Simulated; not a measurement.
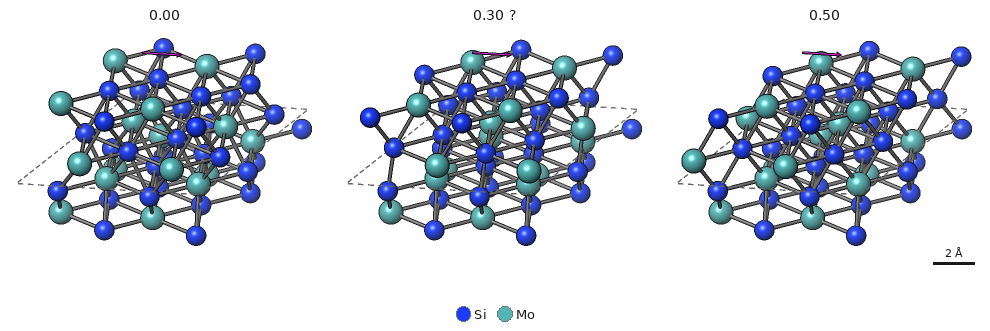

A scan of crystalline Si2Mo (P6_222): the crystal above a cut along the (0 0 1) plane of the conventional cell (between a plane of Mo/Si below and one of Mo/Si above, 2.19 Å apart) is slid rigidly by fractions of an in-plane lattice vector 4.57 Å long (a generalised stacking fault). One cut stands in each cell, which starts 13.1 Å high; nothing is relaxed, and the dashed outline marks the cut, the arrow on top the direction of slip. The picture is a ball-and-stick view of the layers on both sides of the cut, seen obliquely from above.

Level of theory: DFT PBEsol, scalar-relativistic, plane waves, PAW. Settings: plane-wave cutoff 420 eV; k-point mesh 10 × 10 × 3; occupations gaussian; smearing width 0.15 eV; no spin polarisation. Energies (free energies at the smearing named) are counted from the relaxed crystal.

```tsv
slip (fraction of the lattice vector)	γ (mJ/m²)
0.00	0
0.10	797
0.20	2471
0.30	?
0.40	908
0.50	155
```

Question: Fill in the missing row.

Answer: A straight line between the two neighbours gives 1690 mJ/m². A cubic through the four nearest rows (0.10, 0.20, 0.40, 0.50) gives, with Lagrange weights, (−0.1667)(797) + (0.6667)(2471) + (0.6667)(908) + (−0.1667)(155) = 2094 mJ/m². The calculation gives 2472 mJ/m², so the cubic is 378 mJ/m² too low and the straight line 782 mJ/m² too low, as the curve bends downwards here.

The whole profile:

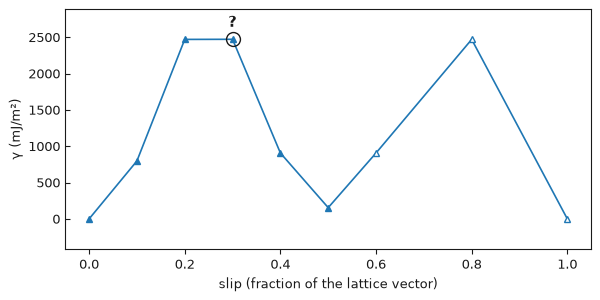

Timing: 6 of the runs behind this (PBEsol single point; inputs of 18 atoms) needed 39 s to 2.5 min of wall time each (median 2.5 min), on 2 threads of Arm Neoverse V1. Launch command: `dft run input.yaml --threads 2 --pin off --max-ram 5120MiB --backend cpu --events-out ev --progress --plain --runs-dir out`. The hosts were shared with other jobs. The program was a development build.
